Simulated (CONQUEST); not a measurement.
## Energy of TiPt along an even scaling of the cell

System: TiPt (2 atoms in the cell).
Method: Kohn-Sham DFT of a periodic cell, PBE, PseudoDojo NC PBE, no spin polarisation (CONQUEST 1.3).

The 7 runs differ only in the geometry, by an even scaling of the cell at fixed fractional positions. The structure derives from an entry of the Crystallography Open Database.

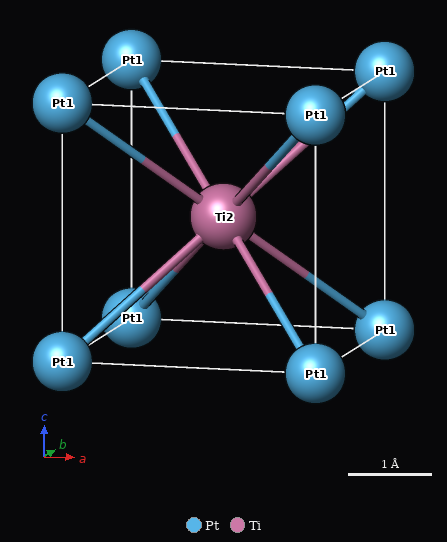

Figure 1. The structure of run 4 (ball-and-stick view of the cell of the calculation, seen slightly off an axis; atoms are numbered from 1 in the order of the input).

### Input of run 4
```
IO.Title TiPt
IO.Coordinates coords.dat
IO.FractionalAtomicCoords T
IO.Iprint 2
IO.Iprint_init 1
General.NumberOfSpecies 2
General.PseudopotentialType hamann
AtomMove.TypeOfRun static
AtomMove.FullStress T
Grid.PointsAlongX 36
Grid.PointsAlongY 36
Grid.PointsAlongZ 36
DM.SolutionMethod diagon
Diag.MPMesh T
Diag.GammaCentred T
Diag.MPMeshX 8
Diag.MPMeshY 8
Diag.MPMeshZ 8
Diag.kT 0.00183747
minE.SCTolerance 1e-6
SC.MaxIters 100
IO.AtomChargeOutput T
%block ChemicalSpeciesLabel
1 195.080 Pt
2 47.880 Ti
%endblock
```

Command:
```bash
OMP_NUM_THREADS=1 Conquest
```

Lattice vectors (Å) and fractional positions of run 4:
```
   3.192000    0.000000    0.000000
   0.000000    3.192000    0.000000
   0.000000    0.000000    3.192000
Pt  0.000000  0.000000  0.000000
Ti  0.500000  0.500000  0.500000
```

Run 6 has the same physical settings and fractional positions; its lattice vectors (Å) are:
```
   3.234005    0.000000    0.000000
   0.000000    3.234005    0.000000
   0.000000    0.000000    3.234005
```

### Results, with one run withheld

```csv
run,volume per atom (Å³),"free energy per atom, from the lowest run given (meV)",pressure (GPa)
1,15.286,31.21,11.68
2,15.611,11.95,7.32
3,15.936,1.91,2.78
4,16.261,0.00,−0.83
5,16.587,5.36,−4.28
6,16.912,?,?
7,17.237,34.54,−9.87
```

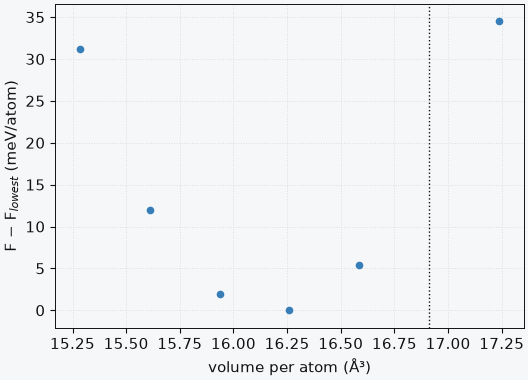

Figure 2. Free energy per atom of the runs given; the dotted line marks run 6.

Estimate the energy of run 6 from the others.

A cubic polynomial in V^(−2/3) (the Birch–Murnaghan form), fitted to the 6 runs given, misses them by at most 0.01 meV per atom. With x = V^(−2/3) − 0.15663 Å⁻², it reads F = −0.15635 + 511.09 x + 8.5148e+05 x² + 2.7249e+06 x³ (meV per atom). At run 6 it gives 17.11 meV per atom, and the run itself gives 17.11. The slope of the fit gives a pressure −dF/dV of −7.25 GPa there, and the run prints −7.17 GPa. The two needn't agree exactly: the fit is approximate, and the printed stress carries an error of its own. The fit has its minimum at 16.179 Å³ per atom, where V d²F/dV² gives 183 GPa: the bulk modulus at this level, since symmetry fixes the shape and the positions.

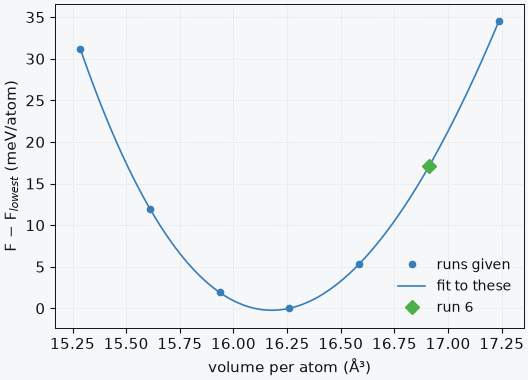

Figure 3. The fit and the withheld run.

### Some lines of the output (run 6)
```
[...]
          DFT Total Energy                 :      -189.953263368435557 Ha
          Free Energy (E-TS)               :      -189.988140108979508 Ha
          DFT Total Energy                 :      -189.985158754329234 Ha
          Free Energy (E-TS)               :      -189.988221407898436 Ha
          DFT Total Energy                 :      -189.984171462688494 Ha
          Free Energy (E-TS)               :      -189.987853063381095 Ha
          DFT Total Energy                 :      -189.986845294620366 Ha
          Free Energy (E-TS)               :      -189.987851805819503 Ha
          DFT Total Energy                 :      -189.986849331093936 Ha
          Free Energy (E-TS)               :      -189.987851658323081 Ha
          DFT Total Energy                 :      -189.986849190046087 Ha
      | Free Energy as E-TS      =      -189.987851658323081 Ha
      |* DFT total energy        =      -189.986849190046087 Ha
    force: Average pressure:     -7.16737895 GPa
```

Notes: Spin–orbit coupling is left out, which matters for Pt. With a small basis of atomic orbitals these values can differ much from converged plane-wave results.

Cost: 7 timed runs behind this (PBE equation of state) needed 77 to 83 s of wall time each (median 81 s), on one thread of Intel Xeon 6975P-C (Granite Rapids). The hosts were shared, so the times are rough.
